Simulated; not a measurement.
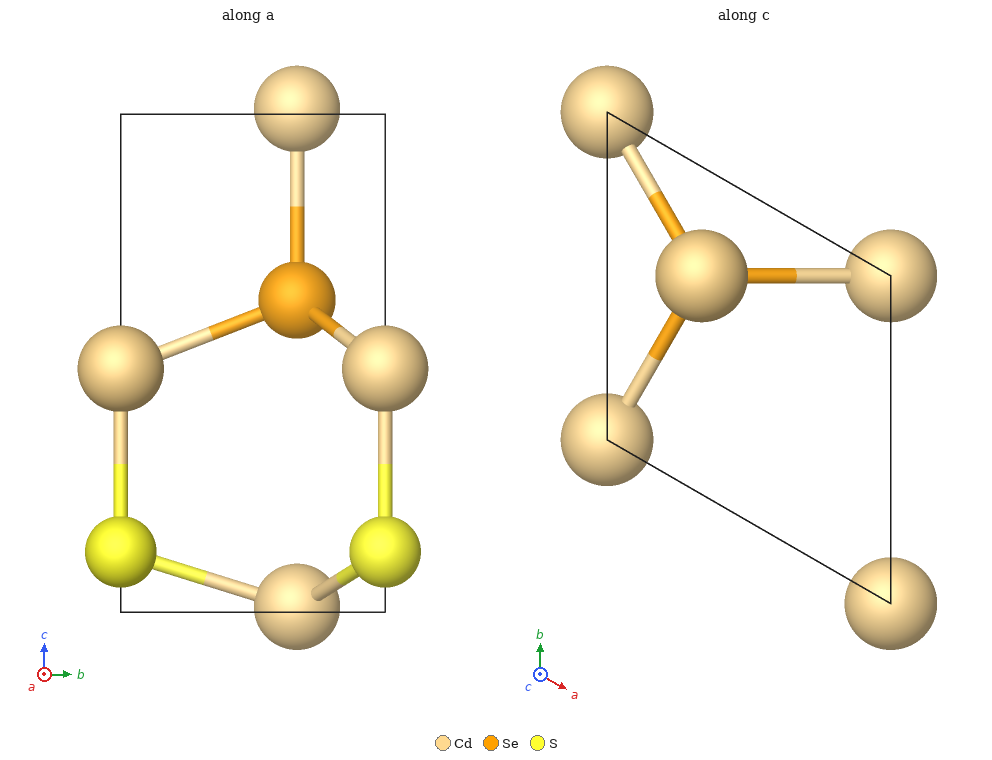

This ball-and-stick model is shown along the a axis and along the c axis. Lines trace the edges of the conventional unit cell.

Cd2SeS, space group P3m1 (No. 156), a = 4.20 Å, b = 4.20 Å, c = 6.85 Å, α = 90.00°, β = 90.00°, γ = 120.00°.

The numbers come from an electronic-structure code, DFT r2SCAN, scalar-relativistic, plane waves, PAW, using a cutoff energy of 500 eV, k-grid 6×6×4, Gaussian smearing of 0.02 eV, no spin polarisation.

> Predict the gap.

A semiconductor at this level, with a gap of 1.29 eV.

> Give the pressure and its sign.

The computed pressure is 2.0 GPa (compressed: it would expand).

The cell started as a structure listed in the Materials Project. Earlier steps of the study may have refined or changed the cell and positions. The program was used for an electronic-structure calculation on it.

Time and hardware: the run behind this (4 atoms in its input, 2 SCF iterations) took 35 s (wall time) on one thread of Intel Xeon Platinum 8488C (Sapphire Rapids), with a peak memory of 0.63 GiB. The host was shared with other jobs. The program was a development build.
